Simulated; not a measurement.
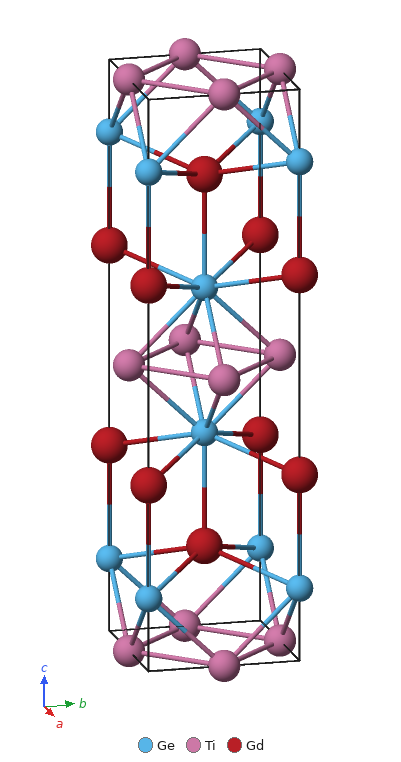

A ball-and-stick rendering, viewed slightly off an axis. The conventional unit cell is outlined; an atom on or near a face, edge or corner is repeated at each equivalent position. Cell: a = 4.03 Å, b = 4.03 Å, c = 15.30 Å, α = 90.00°, β = 90.00°, γ = 90.00°.

The structure is a structure as deposited in the Crystallography Open Database, scaled to 97.1 % of the listed volume; no relaxation was done. A calculation with the program used it as input.

### Notes on the structure:

The formula is GdTiGe. The symmetry is that of I4/mmm (No. 139), on a body-centred tetragonal lattice. Content of the cell: 4 Gd, 4 Ti, 4 Ge (Z = 4). Each Ge has five Gd and four Ti (about 2.9 to 3.0 Å to Gd, 2.8 Å to Ti). The Ti atoms are each bonded to four Ge and four Ti in a distorted cubic arrangement (about 2.8 Å to Ge, 2.8 Å to Ti). Each Gd has five Ge at about 2.9 to 3.0 Å. The bonds build a three-dimensional framework.

Calculation details: DFT, PAW plane waves, PBE+U; a basis cut at 420 eV, k-points about 0.37 Å⁻¹ apart, Gaussian smearing of 0.24 eV, U_eff = 4.00 eV on Gd f, U_eff = 1.36 eV on Ti d, collinear spins.

### Which atoms carry magnetic moments in this run, and how do they order?

The state reached is ferromagnetic. Sizes: Gd 7.2 μB and Ti 1.1 μB; net moment 18.1 μB in the run's cell of 6 atoms.

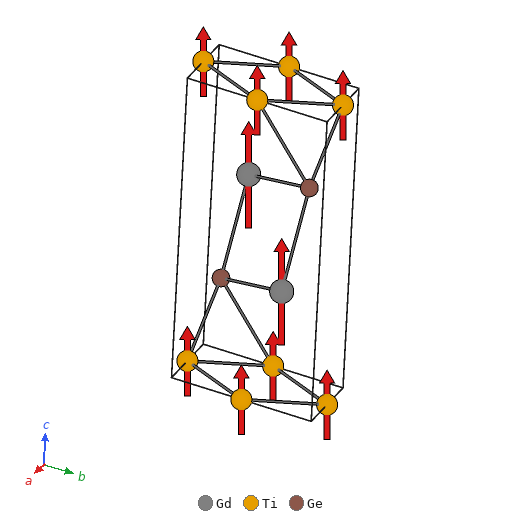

Site moments above 0.25 μB as arrows, small induced ones on non-metal atoms left out (red along the largest or up, blue against, purple across). The run's cell of 6 atoms is drawn in a reduced setting, so axes and origin can differ from the first picture.

### What is the electronic character?

A metal: bands cross the Fermi level.

### What are the atomic charges by Bader's partition?

Gd +1.19 e; Ti +0.67 e; Ge -1.86 e.

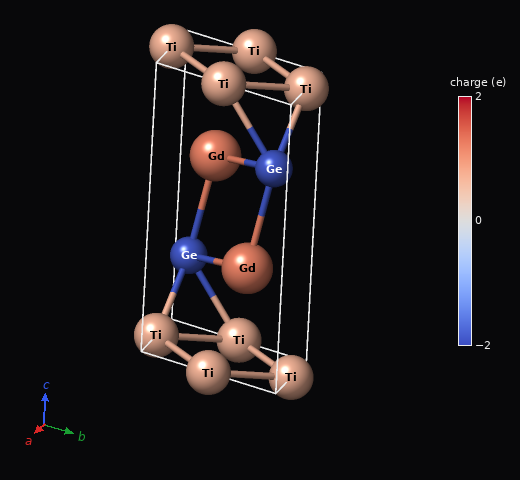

The atoms coloured by those charges. The run's cell of 6 atoms is drawn in a reduced setting, so axes and origin can differ from the first picture.

### Is this the optimised geometry for these settings?

No. The largest force is 0.53 eV/Å, on Ge. The pressure is 5.2 GPa, so the cell would expand.

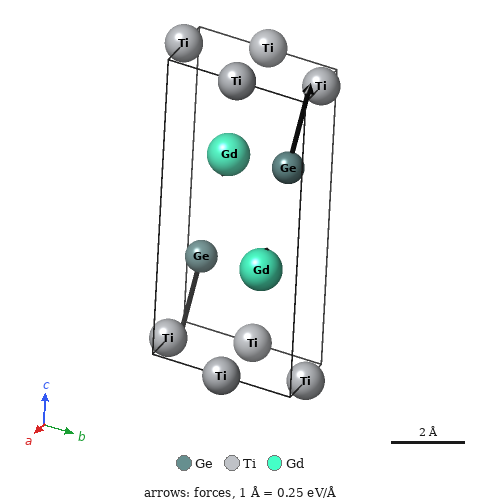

The forces as arrows. The run's cell of 6 atoms is drawn in a reduced setting, so axes and origin can differ from the first picture.

Run time: the run behind this (6 atoms in its input) took 39 s of wall time on 2 threads (processor not recorded). The program was a development build.
